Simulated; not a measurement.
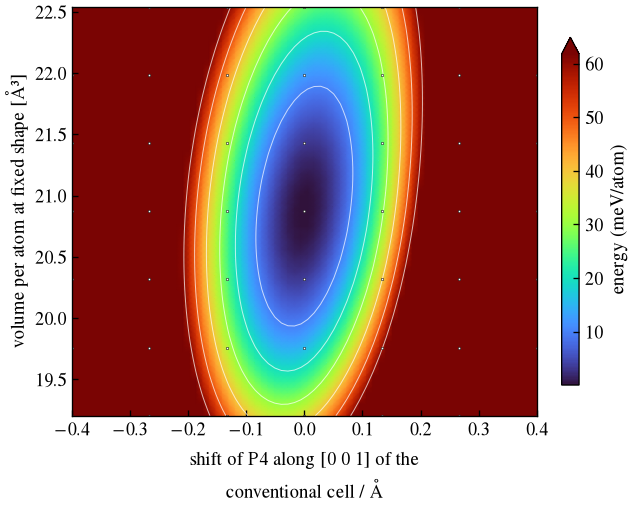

CaCd2P2 (P-3m1, No. 164; 5 atoms in the cell). The energy is mapped over a free internal coordinate and the cell. First axis: shift of P4 along [0 0 1] of the conventional cell, Cartesian (0 0 1), its symmetry partners moved as symmetry demands (measured in the relaxed cell). Second axis: volume per atom at fixed shape. Nothing is relaxed (all other coordinates fixed). Grid: 7 × 7 points. Points are written as (first, second). All energies are given in meV/atom relative to the lowest grid point. These are results of DFT LDA, scalar-relativistic, plane waves, PAW, not measurements. Settings: cutoff 420 eV, k-mesh 9×9×4 in the order of the run's cell vectors, gaussian smearing 0.05 eV, no spin polarisation.

The picture shows a smooth colour map with a few white contour lines, dots at the grid points, one colour for all values above the top of the scale. Between grid points the surface is interpolated.

Question: Estimate the position of the minimum and the force constants in these coordinates.

Answer: The interpolated minimum is at the first coordinate ≈ 0.000 Å, volume per atom at fixed shape ≈ 20.87 Å³. The curvatures there are about 15 eV/Å² and 0.11 eV/(Å³)², with a cross term of about −0.35 eV/(Å·Å³) (per cell of 5 atoms). Round the minimum the valley is somewhat tilted: raising the first coordinate shifts the best value of volume per atom at fixed shape upwards (coupling k₁₂/√(k₁₁k₂₂) about −0.3).

Cost: the run behind this (5 atoms in its input) took 4.7 min on one thread of Intel Xeon Platinum 8375C (Ice Lake). Launch command: `dft run input.yaml --threads 1 --pin off --max-ram 2048MiB --backend cpu --events-out ev --progress --plain --runs-dir out`. The host was shared, so the time is rough. The program was a development build.
